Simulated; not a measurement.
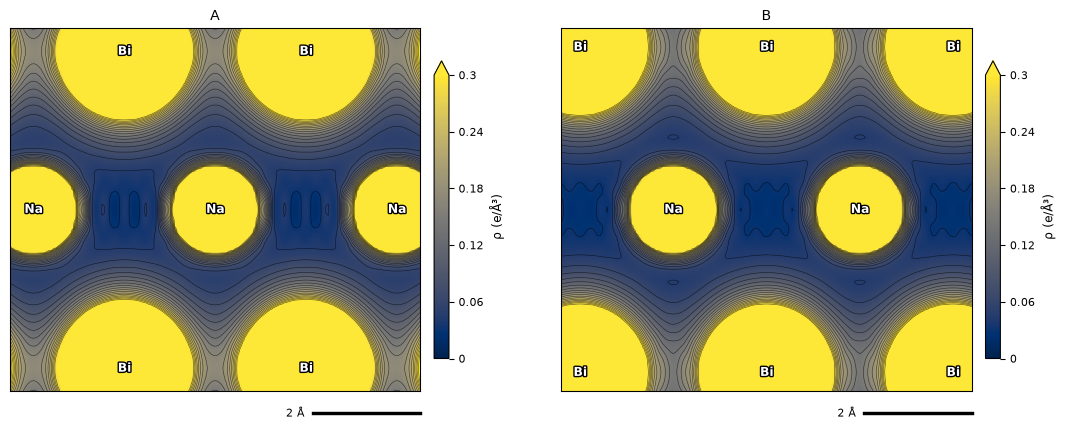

NaBi. The valence pseudo-density of two cells that differ in size, on the (011) plane of each (indices in the axes of the calculation cell), at one length scale and on one colour scale: B has 29.9 Å³ an atom and A 27.7.

The calculation used an electronic-structure code, Kohn-Sham DFT of a periodic cell, PBE, built-in PAW.

In a PAW calculation such maps are meaningful between the atoms, not at the nuclei.

What does the compression do to the bonding and the properties?

Answer. From the larger cell to the smaller, Na–Bi goes from 3.49 to 3.40 Å, and the density at its midpoint from 0.09 to 0.1 e/Å³; the pressure goes from −0.9 to 1.6 GPa.

Time and hardware: of two timed runs behind this (PBE single point), the shorter took 3.5 s of wall time and the longer 3.6 s, on one thread of Intel Xeon at 2.3 GHz. Shared hosts; development build.
